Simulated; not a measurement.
## Single-point calculation, with input and output: In24As23N (charge +1) (part 2 of 2)

In24As23N (defect cell, 48 atoms in the cell, total charge +1); DFT PBE, scalar-relativistic, plane waves, PAW, spin-polarised; cutoff 420 eV, 1×1×1 k-mesh, Gaussian smearing of 0.05 eV, collinear spins. The structure derives from a Materials Project entry.

**Output, continued**
```
Per-site moments (μB) at R_I (Å): [(5.860061320354374e-7, 0.9202168377214078), (8.058914744382789e-7, 1.0855110731097284), (1.1059547533125236e-6, 1.0901892350937612), (1.1476494505824157e-6, 1.0905428789773561), (1.1356322108429733e-6, 1.0910192391219737), (1.0151070091985233e-6, 1.0899014827635538), (1.2466737501389106e-6, 1.0886566370479709), (1.2448120526742622e-6, 1.088708526341522), (1.1383298663940206e-6, 1.090868467957242), (1.0176986230133797e-6, 1.0899523301423517), (1.1586111588032916e-6, 1.0906019374090323), (1.09746753390859e-6, 1.0902521094800002), (4.5281480038926197e-7, 0.9181239072356955), (1.1765634042672344e-6, 1.0800501735940147), (2.2508176163230402e-7, 1.0947564502329075), (4.212070892366581e-7, 0.9269063568687685), (5.618311462474326e-7, 1.0960200881976285), (1.0688066498890052e-6, 1.085214428527573), (7.271616727412796e-7, 1.0911311665808272), (7.297172598581944e-7, 1.0910700819547228), (5.593743017016161e-7, 1.0958753321328243), (1.06341845989499e-6, 1.0851891580098052), (4.245803774894617e-7, 0.9260145509990441), (2.3337928904307399e-7, 1.094607283982075), (2.1348842600439172e-5, 0.9181239072356955), (1.5468326604929762e-5, 1.0800501735940147), (1.2439515368037775e-5, 1.0947564502329075), (1.2075855847448603e-5, 1.099223984908273), (1.3214028221544914e-5, 1.0960200881976285), (1.8963258213050728e-5, 1.085214428527573), (1.661460470938158e-5, 1.0911311665808272), (1.6593967374334963e-5, 1.0910700819547228), (1.3223034563189377e-5, 1.0958753321328243), (1.896818932159381e-5, 1.0851891580098052), (1.19993129971697e-5, 1.0992948753511005), (1.2572234274648144e-5, 1.094607283982075), (1.8988527953441414e-5, 1.0857482158543217), (1.776387363694614e-5, 1.1024900240026914), (1.805395326143227e-5, 1.0905428789773561), (1.8704121934534138e-5, 1.0901892350937612), (2.0226770335456617e-5, 1.0899014827635538), (2.0981046027867435e-5, 1.0910192391219737), (2.0784312161475007e-5, 1.088708526341522), (2.077762427115999e-5, 1.0886566370479709), (2.023691847484245e-5, 1.0899523301423517), (2.0963604981167568e-5, 1.090868467957242), (1.871892936661585e-5, 1.0902521094800002), (1.8062251748272976e-5, 1.0906019374090323)]
Free energy (F): -246439.970038 eV
Harris-Foulkes:  -246439.970038 eV  (|F-HF|=1.80e-9)
Internal energy: -246439.933379 eV  (E = F + TS)
E sigma→0 (E₀):  -246439.951708 eV
Entropy (-TS):   -0.036660 eV (-0.764 meV/atom)
Fermi energy:    7.214003 eV
--- Per-component energies (eV) ---
  E_band       = -7574.754096
  E_kinetic    = 8305.384394
  E_local      = -78105.760298  (includes V_loc(G=0)·N_el)
  E_nonlocal   = -6568.145021
  E_hartree    = 37510.309214
  E_xc         = -7029.315761
  E_vxc        = -4256.008995  (∫ρ·V_xc dr)
  E_paw        = -142058.899980  (= ΣΔE_a)
  E_vpaw       = -1970.841551  (= ΣTr[D̂ρ^β])
  E_aug_tail   = 0.000896  (compensation charges beyond the density's cutoff)
  E_ewald      = -58493.506824
  E_smearing   = -0.036660  (= −TS)
  E_closure    = -0.000000  (closes the sum)
  E_deformation_potential = 13.005333  (in the stress; not in F)
  Σ components = -246439.970038   (vs F -246439.970038, Δ=0.00e0)
--- Forces (eV/Å), atoms counted from 1 ---
  atom   1  In     0.01073393    -0.00677493     0.01360822
  atom   2  In    -0.01543048     0.01008692     0.03953426
  atom   3  In    -0.00232462     0.02217976     0.05800691
  atom   4  In    -0.00237698    -0.01132264     0.06035499
  atom   5  In     0.00139607    -0.00660937     0.05725841
  atom   6  In    -0.00894900     0.01280792     0.05065035
  atom   7  In    -0.00115398     0.00834807     0.05767705
  atom   8  In    -0.00740408    -0.00129396     0.05769294
  atom   9  In     0.01024427     0.00396001     0.05660873
  atom  10  In    -0.01435655     0.00365927     0.04871194
  atom  11  In     0.00889708     0.00911521     0.06061565
  atom  12  In    -0.01994866    -0.00705092     0.05619024
  atom  13  In     0.00189457    -0.00176686     0.02636151
  atom  14  In    -0.00192644     0.00117718     0.07997114
  atom  15  In     0.01715572     0.00989084     0.02656689
  atom  16  In     0.00071401    -0.00924049     0.02103380
  atom  17  In     0.00561197    -0.00319108     0.01645211
  atom  18  In    -0.00880389    -0.00149438     0.05383025
  atom  19  In    -0.01021745     0.01809848     0.02039044
  atom  20  In    -0.02291024    -0.00275536     0.02035527
  atom  21  In     0.00311541    -0.00217318     0.01644736
  atom  22  In    -0.00413479     0.00680969     0.05610144
  atom  23  In     0.00877910    -0.00419383     0.02383383
  atom  24  In    -0.00234142    -0.02094131     0.02525154
  atom  25  N      0.01051917     0.00370223    -0.00245158
  atom  26  As     0.00481936    -0.00355566    -0.04035903
  atom  27  As    -0.01245341     0.02715691    -0.05047818
  atom  28  As     0.01694173     0.00926848    -0.05696883
  atom  29  As     0.01189523     0.00162229    -0.01946958
  atom  30  As     0.02070666     0.01620245    -0.03597734
  atom  31  As     0.00802440    -0.00554357    -0.04649071
  atom  32  As     0.00990042    -0.00423602    -0.04635004
  atom  33  As     0.00668196    -0.01083049    -0.01877980
  atom  34  As    -0.00404763    -0.02688249    -0.03567280
  atom  35  As     0.00059148    -0.01939491    -0.05827326
  atom  36  As    -0.02823149    -0.00195853    -0.05093669
  atom  37  As     0.02769701    -0.01655491    -0.03073490
  atom  38  As     0.01199428    -0.00696250    -0.08938981
  atom  39  As    -0.00951480    -0.00100794    -0.04647876
  atom  40  As    -0.01650808    -0.00193324    -0.01976236
  atom  41  As     0.00108627    -0.00317597    -0.04404583
  atom  42  As     0.00331972    -0.00363383    -0.06255820
  atom  43  As     0.00084473     0.00466176    -0.04081816
  atom  44  As    -0.00467072    -0.00291029    -0.03979642
  atom  45  As     0.00324346    -0.00140249    -0.04539798
  atom  46  As     0.00302973    -0.00157452    -0.06438123
  atom  47  As    -0.00748070     0.01451959    -0.01661595
  atom  48  As    -0.00465224     0.00709851    -0.04131913
  max |Σ_I F_I| component: 1.30e-6 eV/Å
--- Band table (eV) ---
  k-point 0 ↑: bands = ["-27.8092", "-27.8064", "-27.7890", "-27.7838", "-27.7821", "-27.7812", "-27.7810", "-27.7789", "-27.7788", "-27.7784", ... 188 levels left out ..., "-6.9277", "-6.9265", "-6.9265", "-6.9250", "-6.9237", "-6.9235", "-6.9217", "-6.9207", "-6.9201", "-6.9171", "-6.9171", "-6.9155", "-6.9150", "-6.9147", "-6.9145", "-6.9133", "-6.9117", "-6.9107", "-6.9106", "-6.9098", "-6.9085", "-6.9070", "-6.9040", "-6.9034", "-6.9027", "-6.9025", "-6.8991", "-6.8985", "-6.8981",
      "-6.8957", "-6.8949", "-6.8940", "-6.8914", "-6.8897", "-6.8878", "-6.8796", "-6.8782", "-5.3917", "-4.2613", "-3.6822", "-3.6347", "-3.2838", "-3.2545", "-3.2492", "-3.2332", "-3.2213", "-3.2150", "-3.1856", "-3.1048", "-3.0172", "-2.9203", "-2.8006", "-2.7875", "-2.7710", "-2.7094", "-2.6500", "-2.6479", "-2.6415", "-2.6088", "-2.5926", "-2.5087", "1.5754", "1.6431", "1.6582", "1.7373", "1.7444", "1.7680", "1.8422", "1.8820",
      "1.9925", "2.0388", "2.0542", "2.0788", "2.3155", "2.5307", "2.6219", "2.6609", "2.6696", "2.6990", "2.7001", "2.7228", "2.7336", "3.5953", "3.6544", "3.7491", "3.7758", "3.9976", "4.1712", "4.1737", "4.6391", "4.7247", "4.7980", "4.8885", "4.9246", "4.9348", "5.0596", "5.1013", "5.1352", "5.1496", "5.2510", "5.3426", "5.3890", "5.4562", "5.4968", "5.5054", "5.5133", "5.5196", "5.5355", "5.5509",
      "5.5515", "5.5618", "5.5841", "5.6019", "5.6120", "5.6356", "5.6402", "5.6600", "5.6610", "5.6960", "5.7057", "5.7385", "5.7610", "5.7934", "6.1995", "6.2433", "6.3082", "6.3467", "6.3584", "6.4026", "6.4382", "6.6848", "7.1224", "7.2183", "7.2710", "7.9606", "8.6025", "8.6511", "8.6742", "8.7028", "8.9578", "9.2309", "9.3435", "9.3844", "9.5480", "9.7527", "9.7920", "9.8537", "9.8718", "9.8841",
      "9.9005", "9.9063", "9.9443", "9.9632", "10.1110", "10.1826", "10.4332", "10.4456", "10.4975", "10.5187", "10.5495", "10.7096", "10.7654", "10.8743", "10.8903", "10.9689", "10.9730", "10.9984", "11.0317", "11.1035", "11.1215", "11.1274", "11.1740", "11.2187", "11.2723", "11.2867", "11.3020", "11.3525", "11.4063", "11.4972", "11.9260", "12.0254", "12.1273", "12.1384", "12.2591", "12.2844", "12.3107", "12.3286", "12.3476", "12.4060",
      "12.4600", "12.5175", "12.5183", "12.5283", "12.6703", "12.7059", "12.9950", "13.0534", "13.0770", "13.1298", "13.1509"]
  k-point 0 ↓: bands = ["-27.8092", "-27.8064", "-27.7890", "-27.7838", "-27.7821", "-27.7812", "-27.7810", "-27.7789", "-27.7788", "-27.7784", ... 188 levels left out ..., "-6.9277", "-6.9265", "-6.9265", "-6.9250", "-6.9237", "-6.9235", "-6.9217", "-6.9207", "-6.9201", "-6.9171", "-6.9171", "-6.9155", "-6.9150", "-6.9147", "-6.9145", "-6.9133", "-6.9117", "-6.9107", "-6.9106", "-6.9098", "-6.9085", "-6.9070", "-6.9040", "-6.9034", "-6.9027", "-6.9025", "-6.8991", "-6.8985", "-6.8981",
      "-6.8957", "-6.8949", "-6.8940", "-6.8914", "-6.8896", "-6.8878", "-6.8796", "-6.8782", "-5.3917", "-4.2613", "-3.6821", "-3.6347", "-3.2838", "-3.2544", "-3.2492", "-3.2332", "-3.2212", "-3.2150", "-3.1856", "-3.1047", "-3.0171", "-2.9203", "-2.8006", "-2.7875", "-2.7710", "-2.7094", "-2.6499", "-2.6479", "-2.6415", "-2.6088", "-2.5926", "-2.5087", "1.5754", "1.6431", "1.6582", "1.7373", "1.7444", "1.7680", "1.8422", "1.8820",
      "1.9925", "2.0388", "2.0542", "2.0788", "2.3155", "2.5307", "2.6219", "2.6609", "2.6696", "2.6990", "2.7002", "2.7228", "2.7336", "3.5953", "3.6544", "3.7491", "3.7758", "3.9976", "4.1712", "4.1737", "4.6391", "4.7247", "4.7981", "4.8885", "4.9246", "4.9348", "5.0596", "5.1013", "5.1352", "5.1496", "5.2510", "5.3426", "5.3891", "5.4562", "5.4968", "5.5055", "5.5134", "5.5196", "5.5355", "5.5509",
      "5.5515", "5.5618", "5.5842", "5.6020", "5.6120", "5.6356", "5.6402", "5.6601", "5.6611", "5.6960", "5.7057", "5.7385", "5.7610", "5.7934", "6.1996", "6.2433", "6.3082", "6.3467", "6.3585", "6.4026", "6.4382", "6.6848", "7.1224", "7.2183", "7.2711", "7.9606", "8.6025", "8.6511", "8.6742", "8.7028", "8.9579", "9.2309", "9.3435", "9.3844", "9.5480", "9.7527", "9.7920", "9.8537", "9.8718", "9.8841",
      "9.9005", "9.9064", "9.9443", "9.9633", "10.1110", "10.1826", "10.4332", "10.4456", "10.4975", "10.5187", "10.5495", "10.7096", "10.7654", "10.8744", "10.8903", "10.9689", "10.9730", "10.9984", "11.0317", "11.1035", "11.1215", "11.1274", "11.1740", "11.2187", "11.2723", "11.2867", "11.3020", "11.3525", "11.4063", "11.4972", "11.9260", "12.0255", "12.1273", "12.1384", "12.2591", "12.2844", "12.3107", "12.3286", "12.3476", "12.4061",
      "12.4600", "12.5175", "12.5183", "12.5284", "12.6703", "12.7059", "12.9950", "13.0534", "13.0770", "13.1298", "13.1509"]
--- Löwdin populations: 48 sites ---
  site symbol       q [e]    m [muB]
     0     In     12.5554    -0.0000
     1     In     12.7162    -0.0000
     2     In     12.7132    -0.0000
     3     In     12.7135    -0.0000
     4     In     12.7101    -0.0000
     5     In     12.7082    -0.0000
     6     In     12.7060    -0.0000
     7     In     12.7060    -0.0000
     8     In     12.7102    -0.0000
     9     In     12.7082    -0.0000
    10     In     12.7136    -0.0000
    11     In     12.7132    -0.0000
    12     In     12.5631    -0.0000
    13     In     12.7087    -0.0000
    14     In     12.7053    -0.0000
    15     In     12.5668    -0.0000
    16     In     12.7114    -0.0000
    17     In     12.7105    -0.0000
    18     In     12.7048    -0.0000
    19     In     12.7048    -0.0000
    20     In     12.7114    -0.0000
    21     In     12.7105    -0.0000
    22     In     12.5663    -0.0000
    23     In     12.7053    -0.0000
    24      N      5.7752     0.0000
    25     As     15.2113     0.0000
    26     As     15.2148     0.0000
    27     As     15.2156     0.0000
    28     As     15.2192     0.0000
    29     As     15.2234     0.0000
    30     As     15.2129     0.0000
    31     As     15.2129     0.0000
    32     As     15.2193     0.0000
    33     As     15.2234     0.0000
    34     As     15.2156     0.0000
    35     As     15.2149     0.0000
    36     As     15.2011     0.0000
    37     As     15.2125     0.0000
    38     As     15.2203     0.0000
    39     As     15.2099     0.0000
    40     As     15.2064     0.0000
    41     As     15.2076     0.0000
    42     As     15.2102     0.0000
    43     As     15.2102     0.0000
    44     As     15.2064     0.0000
    45     As     15.2076     0.0000
    46     As     15.2099     0.0000
    47     As     15.2203     0.0000
  spilling = 0.001325 (of n_electrons = 661.000000)
--- Bader charges: 48 sites ---
  site symbol  charge [e]  shift [e]    m [muB]
     0     In      0.9014     0.0011     0.0000
     1     In      0.7164     0.0020     0.0000
     2     In      0.7209     0.0017     0.0000
     3     In      0.7218     0.0017     0.0000
     4     In      0.7252     0.0017     0.0000
     5     In      0.7286     0.0018     0.0000
     6     In      0.7294     0.0018     0.0000
     7     In      0.7294     0.0018     0.0000
     8     In      0.7251     0.0017     0.0000
     9     In      0.7286     0.0018     0.0000
    10     In      0.7217     0.0016     0.0000
    11     In      0.7209     0.0017     0.0000
    12     In      0.8965     0.0009     0.0000
    13     In      0.7245     0.0018     0.0000
    14     In      0.7277     0.0017     0.0000
    15     In      0.8969     0.0011     0.0000
    16     In      0.7221     0.0016     0.0000
    17     In      0.7251     0.0018     0.0000
    18     In      0.7299     0.0017     0.0000
    19     In      0.7299     0.0017     0.0000
    20     In      0.7220     0.0016     0.0000
    21     In      0.7252     0.0018     0.0000
    22     In      0.8975     0.0011     0.0000
    23     In      0.7277     0.0017     0.0000
    24      N     -1.3189     0.0007     0.0000
    25     As     -0.6867     0.0020     0.0000
    26     As     -0.6837     0.0016     0.0000
    27     As     -0.6847     0.0015     0.0000
    28     As     -0.6826     0.0016     0.0000
    29     As     -0.6959     0.0016     0.0000
    30     As     -0.6859     0.0018     0.0000
    31     As     -0.6858     0.0018     0.0000
    32     As     -0.6826     0.0016     0.0000
    33     As     -0.6960     0.0016     0.0000
    34     As     -0.6846     0.0015     0.0000
    35     As     -0.6838     0.0016     0.0000
    36     As     -0.6721     0.0015     0.0000
    37     As     -0.6912     0.0016     0.0000
    38     As     -0.6956     0.0016     0.0000
    39     As     -0.6811     0.0016     0.0000
    40     As     -0.6823     0.0017     0.0000
    41     As     -0.6853     0.0017     0.0000
    42     As     -0.6858     0.0018     0.0000
    43     As     -0.6858     0.0018     0.0000
    44     As     -0.6824     0.0017     0.0000
    45     As     -0.6852     0.0017     0.0000
    46     As     -0.6810     0.0016     0.0000
    47     As     -0.6955     0.0016     0.0000
  estimated error of the sums over rays = 3.9e-4 e
```

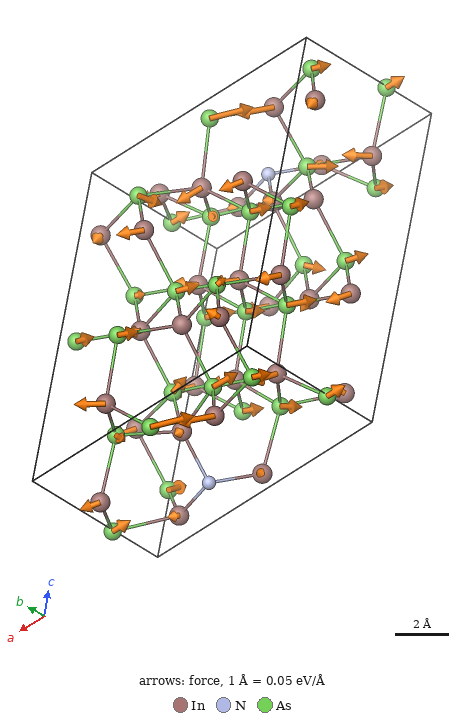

**Figure 1.** Forces on the atoms as orange arrows (ball-and-stick view of the cell of the calculation, seen at an oblique angle). The largest act on As38 (0.09 eV/Å); In14 (0.08 eV/Å); As42, As46 (0.06 eV/Å); In3, In4, In11 (0.06 eV/Å), among others. Atoms are counted from 1 in the order of the input and aren't labelled in the picture. 

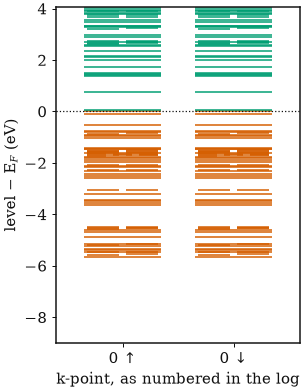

**Figure 2.** Kohn–Sham levels near the Fermi level (dotted) at the few k-points that the log prints; levels within 0.02 eV of each other stand side by side. The system is metallic on the full mesh.

Timing: the run behind this (48 atoms in its input) needed 52 s on 8 threads of AMD EPYC 9R45 (Zen 5), with a peak memory of 3.2 GiB. The command was `dft run input.yaml --threads 8 --pin off --max-ram 16384MiB --backend cpu --events-out ev --progress --plain --runs-dir out`. The host was shared, so the time is rough. The program was a development build.
